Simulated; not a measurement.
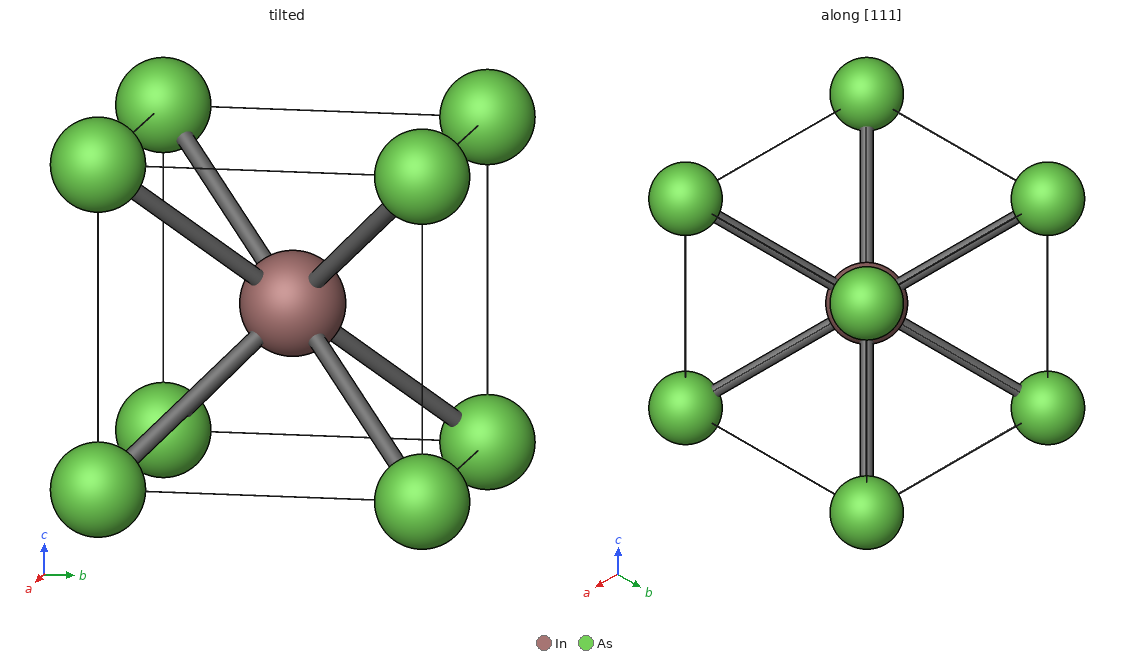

View slightly off an axis and along [111], drawn as a ball-and-stick model. The conventional unit cell is drawn as a box. Cell: a = 3.625 Å, b = 3.625 Å, c = 3.625 Å, α = 90.00°, β = 90.00°, γ = 90.00°.

- Formula: InAs.
- It is primitive cubic, space group Pm-3m (No. 221).
- The structure is of the kind named caesium chloride (CsCl, B2) type.
- One cell contains 1 In, 1 As, 2 atoms in all.
- Each In atom has eight As in a cubic arrangement at about 3.1 Å around it. Each As atom has eight In in a cubic arrangement at about 3.1 Å around it.
- The bonds build a three-dimensional framework.

The initial geometry was a structure listed in the Materials Project. The cell was then strained or its atoms displaced on purpose. A calculation with the program used it as input.

Timing: the r2SCAN single point behind this (2 atoms in its input) took 7.4 s of wall time on one thread (processor not recorded). The program was a development build.
